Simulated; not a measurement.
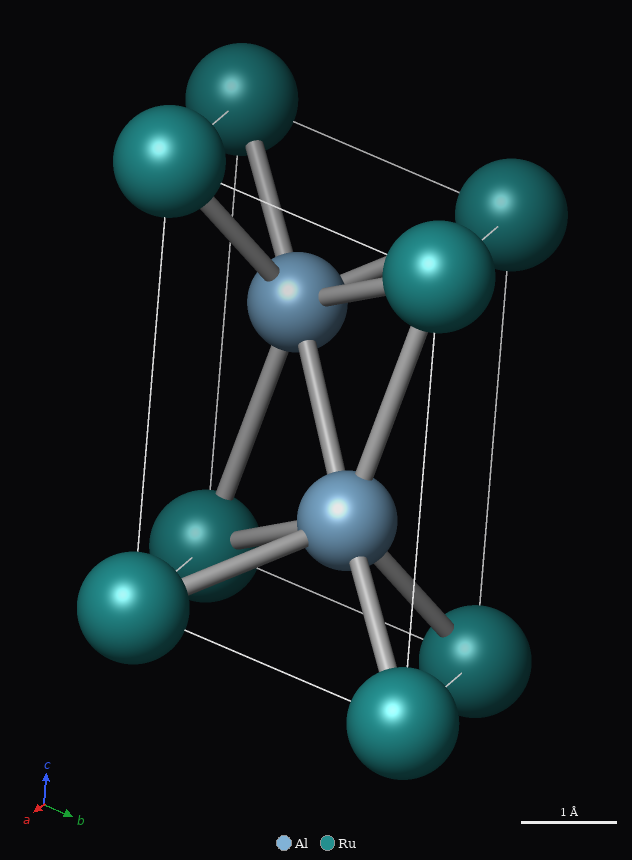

This ball-and-stick model is shown slightly off an axis. Thin lines show the cell (the run's own, in a reduced setting), with boundary atoms drawn in all their periodic places.

```yaml
crystal:
  lattice:
    - [0.00000, -3.14971, 0.00000]
    - [3.14971, 0.00000, 0.00000]
    - [-1.57486, 1.57486, 4.23724]
  atoms:
    - { symbol: Al, position: [0.65936, 0.65936, 0.31872] }
    - { symbol: Al, position: [0.34064, 0.34064, 0.68128] }
    - { symbol: Ru, position: [0.00000, 0.00000, 0.00000] }
```

Results below were computed with DFT PBE, scalar-relativistic, plane waves, PAW; the settings were plane waves to 420 eV, k-points about 0.16 Å⁻¹ apart, Gaussian smearing of 0.1 eV, no spin polarisation.

Q: What does a Bader analysis give?

A: Al +1.42 e; Ru -2.83 e.

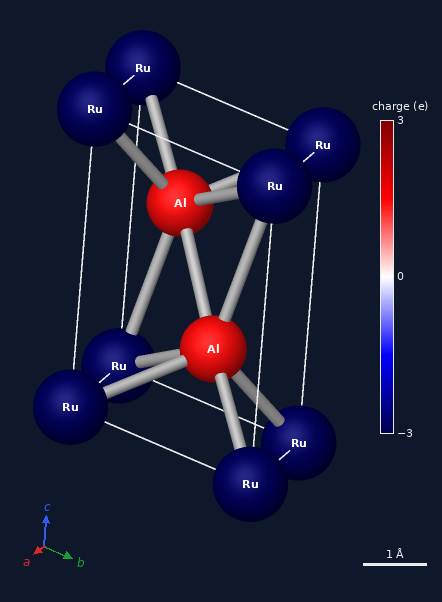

The atoms coloured by those charges.

Starting structure: a structure listed in the Materials Project. Earlier steps of the study may have refined or changed the cell and positions. A calculation with the program used it as input.

Timing: a run of the PBE single point behind this (3 atoms in its input) took 73 s (wall time) on one thread of Arm Neoverse V2. The command was `dft run input.yaml --threads 1 --pin off --max-ram 2560MiB --backend cpu --events-out ev --progress --plain --runs-dir out`. The host was shared, so the time is rough. The program was a development build.
